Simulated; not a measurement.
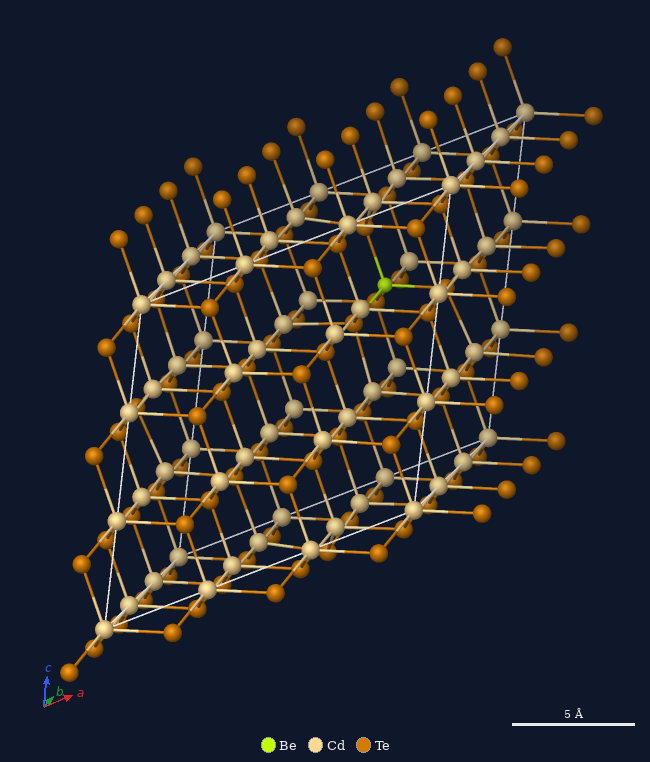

Ball-and-stick representation of a periodic structure, projected slightly off an axis. The simulation cell is drawn as a box. A few atoms beyond the faces are included.

Bonding distances used: Be–Te up to 3.04 Å, Cd–Te up to 3.62 Å (cut-off distances).

The composition is BeCd₂₆Te₂₇.

Give the coordination environment of Cd.

Each Cd has four Te in a tetrahedral arrangement at about 2.9 Å.

How many neighbours does Be have, and of what kind?

Four Te in a tetrahedral arrangement at about 2.6 Å.

What is the topology of the bonding, in broad terms?

The bonds build a three-dimensional framework.

Origin of the cell: a structure listed in the Materials Project, repeated into a supercell with a point defect put in. The atoms were relaxed in a fixed cell with DFT PBE, scalar-relativistic, plane waves, PAW.

Time and hardware: the PBE relaxation behind this (54 atoms in its input) took 4.3 min on 8 threads of Arm Neoverse V2, with a peak memory of 12 GiB. The host was shared with other jobs. The program was a development build.
